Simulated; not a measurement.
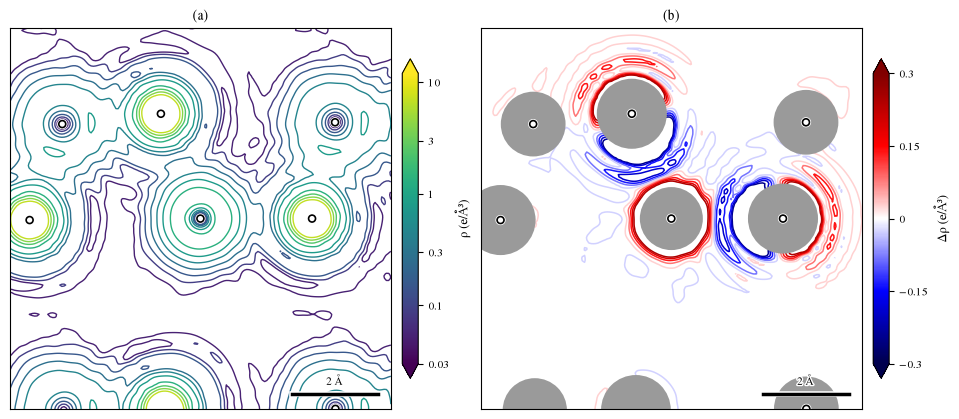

A point defect in GaP, in a 48-site supercell (relaxed): (a) valence pseudo-density and (b) its difference from the perfect crystal, on a plane through the defect site (centre) and two of its neighbours; periodic copies of the defect may show near the edges. Circles mark nuclei; grey discs cover the cores in (b).

Host space group P6_3mc; k mesh 2×2×2, Gaussian smearing of 0.05 eV; spin-polarised. The host cell comes from a database of computed structures, not from a measurement. Periodic copies of the defect are only 9.2 Å apart, so its states may overlap. The defect started at one place with small seeded moments; other sites and spin states weren't tried.

Computed with DFT PBE, scalar-relativistic, plane waves, PAW.

Question: Which defect is it: a phosphorus vacancy, Cl on a phosphorus site or interstitial H?

Answer: Cl on a phosphorus site: the site holds an atom whose density differs from that of its host twins. Counted by group (filled d shells left out), the cell holds 2 valence electrons more than the perfect one, and no moment.

Run times: 110 s (neutral defect) and 6 s (perfect supercell), on 8 threads of Intel(R) Xeon(R) 6975P-C (Granite Rapids), on a shared host.
